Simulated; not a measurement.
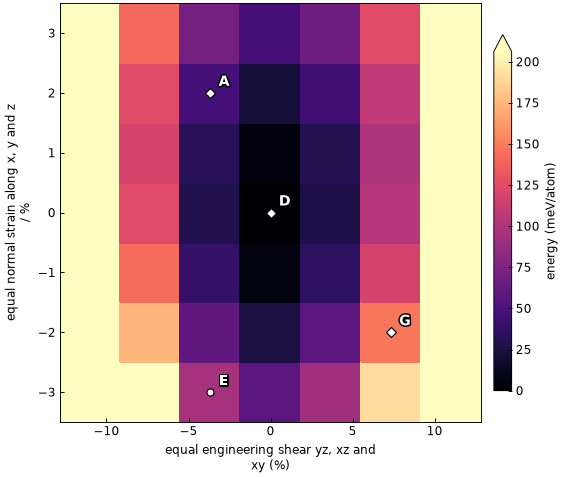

Al3GaN4 (P-43m, No. 215; 8 atoms in the cell). The energy is mapped over two homogeneous strains (x, y and z along the cube axes). Coordinates scanned: (1) equal engineering shear yz, xz and xy; (2) equal normal strain along x, y and z. Nothing is relaxed (fractional coordinates fixed). The scan uses a 7 × 7 grid. Points are written as (first, second). Energies are in meV/atom, from the lowest grid point. Method: DFT PBE, scalar-relativistic, plane waves, PAW. Settings: cutoff 520 eV, k-mesh 6×6×6, gaussian smearing 0.05 eV, no spin polarisation.

Drawn: one coloured cell a grid point, one colour for all values above the top of the scale, lettered points.

Q: What kind of point is each of D, G: minimum, saddle, maximum or slope?

A: D: minimum; G: on a slope. (In these two coordinates alone; a stationary point may lie a little off the grid point.)

Q: Which space group has the cell at each letter?

A: A: R3m; D: P-43m; E: R3m; G: R3m.

Q: Rank the lettered points by energy, lowest first.

A: D (0 meV/atom), A (46 meV/atom), E (95 meV/atom), G (147 meV/atom).

Cost: the run behind this (8 atoms in its input) took 7.6 min of wall time on 2 threads of Intel Xeon at 2.5 GHz (Skylake/Cascade Lake). The command was `dft run input.yaml --threads 2 --pin off --max-ram 4096MiB --backend cpu --events-out ev --progress --plain --runs-dir out`. The host was shared with other jobs. The program was a development build.
